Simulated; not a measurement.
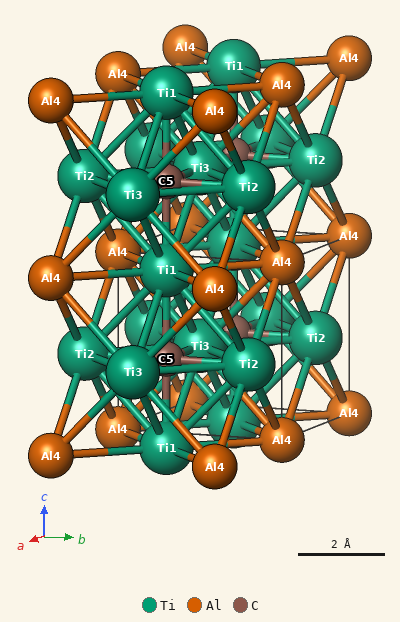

Figure 1. The input geometry of run 1 (ball-and-stick view of the cell of the calculation, repeated 2 × 1 × 2, seen slightly off an axis; atoms are numbered from 1 in the order of the input). Near neighbours in the crystal (not all of them lie inside the picture): Ti has 4 Al at 2.93 to 2.95 Å, 2 C at 2.07 to 2.10 Å and 8 Ti at 2.93 to 2.95 Å; Al has 12 Ti at 2.93 to 2.95 Å; C has 6 Ti at 2.07 to 2.10 Å.

**Ti3AlC: a changed input and its effect**

System: Ti3AlC (P4/mmm, 5 atoms in the cell).
Method of run 1: DFT, PBE, plane waves, PAW, Ueff = 6 eV on Ti d, no spin polarisation.

The structure derives from a Materials Project entry. Text and figures count atoms from 1; the logs count them from 0 in places.

The input, run 1:
```yaml
crystal:
  lattice:
    - [4.1370909194, 0.0, 0.0]
    - [0.0, 4.1370909194, 0.0]
    - [0.0, 0.0, 4.2039529948]
  atoms:
    - { symbol: Ti, position: [0.5, 0.5, 0.0] }
    - { symbol: Ti, position: [0.5, 0.0, 0.5] }
    - { symbol: Ti, position: [0.0, 0.5, 0.5] }
    - { symbol: Al, position: [0.0, 0.0, 0.0] }
    - { symbol: C, position: [0.5, 0.5, 0.5] }
basis:
  ecutwfc: 420
kpoints:
  mp_grid: { grid: [8, 8, 8] }
hamiltonian:
  xc: pbe
  hubbard: { sites: [{ species: Ti, l: d, u_eff: 6.0 }], double_counting: fll }
scf:
  occupations: { method: gaussian, width: 0.1 }
  convergence: { dr2_threshold: 1.0e-09 }
output:
  forces: true
  eigenvalues: true
  stress: true
relax:
  adjacent_minimum: "off"
  f_tol: 0.008
  max_steps: 40
  cell: { stress_tol: 0.015, fix: [a, b, gamma] }
```

Launched with:
```bash
dft run input.yaml --threads 1 --pin off --max-ram 2560MiB --backend cpu --events-out ev --progress --plain --runs-dir out
```

Hardware: 1 thread of Arm Neoverse V2, 112 GiB of memory available, shared host.

Output, shortened to warnings, some set-up lines, iterations and results (run 1):
```
Warning: relax.cell: scf.convergence.dr2_threshold = 1e-9 eV is looser than the 4.5e-11 eV advised for a relaxation that steers and ends on the stress (1e-10 eV for each atom of the cell: 5, times the square of relax.cell.stress_tol = 0.015 GPa over its default 0.05). What an SCF threshold leaves in a stress goes as its square root, and in the free energy as the threshold itself, and one …
Basis set: ecut = 420 eV, 1367 PW (Γ), exchange–correlation on 60×60×60 points (8 copies of the dense FFT grid, shifted against one another)
Symmetry: 16 space group operations
k-points: 75 of 512
Initial density: superposition of atomic densities (chi_scale 0.1, normalization cell, long waves of neutral atoms under a Hubbard term (reshape's long-wave potential 0.00 eV rms, cloud 2.36 Å wide))
[...]
SCF iter   1: F=—  HF=-8275.837306 eV  |F-HF|=—  |Δ(HF+E_count)|=         —  Δρ=1.23e-1  dr2=1.60e1  ethr=3.10e-3  ⟨swp⟩=5.4  Hψ=9021  notcnv=0
SCF iter   2: F=—  HF=-8272.133144 eV  |F-HF|=—  |Δ(HF+E_count)|=    3.70e0  Δρ=3.08e-2  dr2=9.66e-1  ethr=3.10e-3  ⟨swp⟩=3.3  Hψ=5566  notcnv=0  defer=38
SCF iter   3: F=—  HF=-8272.234338 eV  |F-HF|=—  |Δ(HF+E_count)|=   1.01e-1  Δρ=1.93e-2  dr2=2.47e-1  ethr=2.25e-3  ⟨swp⟩=2.2  Hψ=3646  notcnv=0  defer=32
SCF iter   4: F=—  HF=-8272.293831 eV  |F-HF|=—  |Δ(HF+E_count)|=   5.95e-2  Δρ=1.01e-2  dr2=1.24e-1  ethr=5.73e-4  ⟨swp⟩=2.6  Hψ=3196  notcnv=0  defer=32
SCF iter   5: F=—  HF=-8272.287594 eV  |F-HF|=—  |Δ(HF+E_count)|=   6.24e-3  Δρ=5.11e-3  dr2=3.15e-2  ethr=2.87e-4  ⟨swp⟩=3.1  Hψ=3214  notcnv=0  defer=34
[... 92 lines ...]
SCF iter   1: F=—  HF=-8272.455164 eV  |F-HF|=—  |Δ(HF+E_count)|=         —  Δρ=1.11e-6  dr2=4.34e-10  ethr=1.46e-7  ⟨swp⟩=3.0  Hψ=13716  notcnv=0
SCF iter   2: F=—  HF=-8272.455164 eV  |F-HF|=—  |Δ(HF+E_count)|=   1.16e-7  Δρ=7.18e-7  dr2=2.13e-10  ethr=1.01e-12  ⟨swp⟩=6.6  Hψ=8554  notcnv=0
SCF iter   3: F=-8272.455164 eV  HF=-8272.455164 eV  |F-HF|=1.00e-10  |Δ(HF+E_count)|=  3.38e-10  Δρ=5.33e-7  dr2=1.88e-10  ethr=1.00e-12  ⟨swp⟩=2.1  Hψ=6103  notcnv=0
SCF 7 converged in 3 iterations: F = -8272.455164 eV  dr2 = 1.88e-10
relax step   7: F+E_penalty+E_count = -8272.45516380 eV  Δ(F+E_penalty+E_count) = -1.195e-5 eV  max|allowed force component| = 2.643e-29 eV/Å  Δτ_max = 0.0000 Å  P = +3.824 …
basis re-selected at this cell: Δ(F+E_penalty+E_count) = -1.195e-5 eV, ΔP = +0.000 GPa vs the last step (what re-selecting the basis moved, of the pressure what is left beyond the Pulay correction that the steps carried, after the strain that the cell walked since its last selection, with what the …
SCF converged after 3 iterations
Free energy (F): -8272.455164 eV
Harris-Foulkes:  -8272.455164 eV  (|F-HF|=1.00e-10)
Internal energy: -8272.433521 eV  (E = F + TS)
E sigma→0 (E₀):  -8272.444343 eV
Entropy (-TS):   -0.021642 eV (-4.328 meV/atom)
Fermi energy:    12.483252 eV
--- Per-component energies (eV) ---
  E_band       = -504.684070
  E_kinetic    = 925.533744
  E_local      = -3128.216967  (includes V_loc(G=0)·N_el)
  E_nonlocal   = 55.248599
  E_hartree    = 1303.372515
  E_xc         = -381.522876
  E_vxc        = -456.116168  (∫ρ·V_xc dr)
  E_hubbard    = 16.461957  (on-site DFT+U / exact-exchange correction)
  E_vhub       = 8.730176  (the Hubbard potential's part of the band-sum identity)
  E_paw        = -3705.529795  (= ΣΔE_a)
  E_vpaw       = -516.608999  (= ΣTr[D̂ρ^β])
  E_aug_tail   = 0.000373  (compensation charges beyond the density's cutoff)
  E_ewald      = -3357.781071
  E_smearing   = -0.021642  (= −TS)
  E_closure    = 0.000000  (closes the sum)
  Σ components = -8272.455164   (vs F -8272.455164, Δ=0.00e0)
--- Forces (eV/Å), atoms counted from 1 ---
  atom   1  Ti     0.00000000     0.00000000     0.00000000
  atom   2  Ti     0.00000000     0.00000000     0.00000000
  atom   3  Ti     0.00000000    -0.00000000     0.00000000
  atom   4  Al    -0.00000000     0.00000000     0.00000000
  atom   5  C      0.00000000    -0.00000000     0.00000000
  max |Σ_I F_I| component: 8.87e-29 eV/Å
--- Stress (GPa, compression-positive) ---
        5.735220       0.000000       0.000000
        0.000000       5.735220       0.000000
        0.000000       0.000000       0.001942
  P = ⅓ Tr σ = 3.8241 GPa (38.241 kbar)
Occupation matrices written to [file]
--- Relaxed structure (5 steps of the walk, 5 accepted, 2 SCFs on fresh bases) ---
  F+E_penalty+E_count = -8272.45516380 eV   max|allowed force component| = 2.643e-29 eV/Å   (the final SCF, on the basis selected at the relaxed cell)
  cell:  # Å, volume = 75.4993 Å³
    - [4.1370909194, 0.0, 0.0]
    - [0.0, 4.1370909194, 0.0]
[...]
```

The input of run 2 differs as follows (lines with − go, lines with + come):
```diff
-  hubbard: { sites: [{ species: Ti, l: d, u_eff: 6.0 }], double_counting: fll }
-  convergence: { dr2_threshold: 1.0e-09 }
```

What does this change do to the results?

The total energies belong to different models, so their difference says nothing on which is more stable or more accurate. The pressure goes from 3.82 to 2.53 GPa. The volume per atom goes from 15.10 to 14.37 Å³. The SCF takes 28 iterations over all geometry steps against 88. On the same kind of shared host run 2 took about 0.29 times as long. The two runs start from different initial densities, which also moves the count.

Output, shortened to warnings, some set-up lines, iterations and results (run 2):
```
Basis set: ecut = 420 eV, 1367 PW (Γ), exchange–correlation on 60×60×60 points (8 copies of the dense FFT grid, shifted against one another)
Symmetry: 16 space group operations
k-points: 75 of 512
Initial density: superposition of atomic densities (neutral atoms: chi_scale 0, normalization atom), corrected by the library's trained network
[...]
SCF iter   1: F=—  HF=-8290.467608 eV  |F-HF|=—  |Δ(HF+E_count)|=         —  Δρ=6.67e-3  dr2=5.01e-2  ethr=1.77e-3  ⟨swp⟩=4.8  Hψ=8402  notcnv=0
SCF iter   2: F=—  HF=-8290.457771 eV  |F-HF|=—  |Δ(HF+E_count)|=   9.84e-3  Δρ=2.32e-3  dr2=6.87e-3  ethr=1.16e-4  ⟨swp⟩=2.0  Hψ=2889  notcnv=0  defer=1
SCF iter   3: F=—  HF=-8290.456380 eV  |F-HF|=—  |Δ(HF+E_count)|=   1.39e-3  Δρ=7.25e-4  dr2=6.65e-4  ethr=1.60e-5  ⟨swp⟩=2.0  Hψ=2381  notcnv=0  defer=1
SCF iter   4: F=—  HF=-8290.456234 eV  |F-HF|=—  |Δ(HF+E_count)|=   1.46e-4  Δρ=2.34e-4  dr2=6.12e-5  ethr=1.55e-6  ⟨swp⟩=2.0  Hψ=2503  notcnv=0  defer=1
SCF iter   5: F=—  HF=-8290.456036 eV  |F-HF|=—  |Δ(HF+E_count)|=   1.99e-4  Δρ=4.82e-5  dr2=1.42e-6  ethr=1.42e-7  ⟨swp⟩=2.0  Hψ=2612  notcnv=0  defer=1
[... 26 lines ...]
SCF iter   8: F=-8290.456226 eV  HF=-8290.456226 eV  |F-HF|=1.82e-12  |Δ(HF+E_count)|=  1.82e-12  Δρ=9.82e-9  dr2=3.93e-14  ethr=1.00e-12  ⟨swp⟩=1.0  Hψ=2025  notcnv=0
SCF iter   9: F=-8290.456226 eV  HF=-8290.456226 eV  |F-HF|=0.00e0  |Δ(HF+E_count)|=    0.00e0  Δρ=5.31e-9  dr2=6.50e-15  ethr=1.00e-12  ⟨swp⟩=1.0  Hψ=2025  notcnv=0
SCF iter  10: F=-8290.456226 eV  HF=-8290.456226 eV  |F-HF|=0.00e0  |Δ(HF+E_count)|=    0.00e0  Δρ=1.55e-9  dr2=2.14e-15  ethr=1.00e-12  ⟨swp⟩=2.0  Hψ=4946  notcnv=0
SCF 4 converged in 10 iterations: F = -8290.456226 eV  dr2 = 2.14e-15
relax step   4: F+E_penalty+E_count = -8290.45622583 eV  Δ(F+E_penalty+E_count) = +7.355e-5 eV  max|allowed force component| = 9.577e-29 eV/Å  Δτ_max = 0.0000 Å  P = +2.532 …
basis re-selected at this cell: Δ(F+E_penalty+E_count) = +7.355e-5 eV, ΔP = -0.001 GPa vs the last step (what re-selecting the basis moved, of the pressure what is left beyond the Pulay correction that the steps carried, after the strain that the cell walked since its last selection, with what the …
SCF converged after 10 iterations
Free energy (F): -8290.456226 eV
Harris-Foulkes:  -8290.456226 eV  (|F-HF|=0.00e0)
Internal energy: -8290.440774 eV  (E = F + TS)
E sigma→0 (E₀):  -8290.448500 eV
Entropy (-TS):   -0.015452 eV (-3.090 meV/atom)
Fermi energy:    12.521455 eV
--- Per-component energies (eV) ---
  E_band       = -468.529459
  E_kinetic    = 933.268522
  E_local      = -3068.476016  (includes V_loc(G=0)·N_el)
  E_nonlocal   = 59.272491
  E_hartree    = 1293.661045
  E_xc         = -383.006687
  E_vxc        = -458.186753  (∫ρ·V_xc dr)
  E_paw        = -3708.717443  (= ΣΔE_a)
  E_vpaw       = -521.730151  (= ΣTr[D̂ρ^β])
  E_aug_tail   = 0.000357  (compensation charges beyond the density's cutoff)
  E_ewald      = -3416.443043
  E_smearing   = -0.015452  (= −TS)
  E_closure    = -0.000000  (closes the sum)
  Σ components = -8290.456226   (vs F -8290.456226, Δ=0.00e0)
--- Forces (eV/Å), atoms counted from 1 ---
  atom   1  Ti    -0.00000000    -0.00000000    -0.00000000
  atom   2  Ti     0.00000000    -0.00000000    -0.00000000
  atom   3  Ti     0.00000000    -0.00000000     0.00000000
  atom   4  Al     0.00000000     0.00000000     0.00000000
  atom   5  C     -0.00000000    -0.00000000    -0.00000000
  max |Σ_I F_I| component: 4.05e-28 eV/Å
--- Stress (GPa, compression-positive) ---
        3.798715      -0.000000      -0.000000
       -0.000000       3.798715       0.000000
       -0.000000       0.000000      -0.001162
  P = ⅓ Tr σ = 2.5321 GPa (25.321 kbar)
--- Relaxed structure (3 steps of the walk, 3 accepted, 1 SCFs on fresh bases) ---
  F+E_penalty+E_count = -8290.45622583 eV   max|allowed force component| = 9.577e-29 eV/Å   (the final SCF, on the basis selected at the relaxed cell)
  cell:  # Å, volume = 71.8354 Å³
    - [4.1370909194, 0.0, 0.0]
    - [0.0, 4.1370909194, 0.0]
    - [0.0, 0.0, 4.19709340591635]
  atoms:
    - { symbol: Ti, position: [0.49999999999999994, 0.49999999999999994, 0.0] }
    - { symbol: Ti, position: [0.49999999999999994, -2.273083910841908e-39, 0.5] }
[...]
```

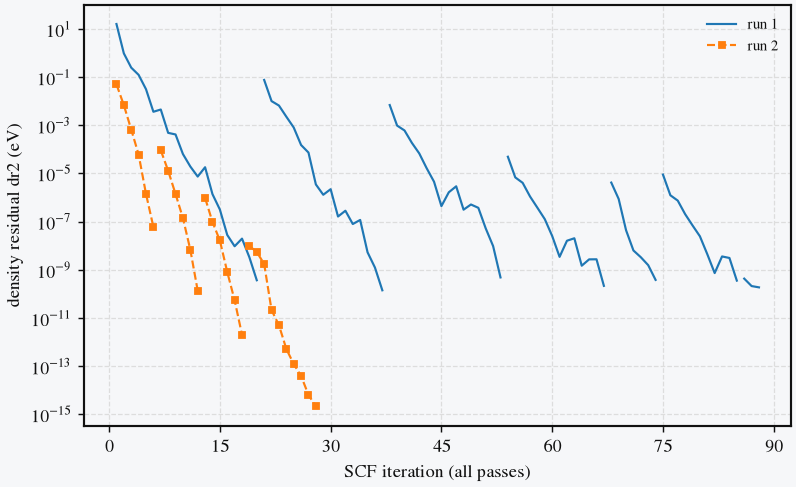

Figure 2. Convergence of the two runs: density residual dr2 against the SCF iteration. A break in a curve parts two SCF passes. Run 1 takes 88 iterations in all, and run 2 takes 28.

The two runs side by side:

| quantity | run 1 | run 2 |
| --- | --- | --- |
| outcome | converged | converged |
| free energy per atom (eV) | −1654.4910 | −1658.0912 |
| energy per atom, smearing taken to zero (eV) | −1654.4889 | −1658.0897 |
| gap on the mesh (eV) | 0.00 | 0.00 |
| pressure (GPa) | 3.82 | 2.53 |
| volume per atom (Å³) | 15.10 | 14.37 |
| largest force (eV/Å) | 0.000 | 0.000 |
| SCF iterations | 88 | 28 |
| irreducible k-points | 75 | 75 |
| wall time (shared host) | 2.1 min | 36 s |

For run 1: Warnings: the SCF threshold is looser than advised for the printed stress.
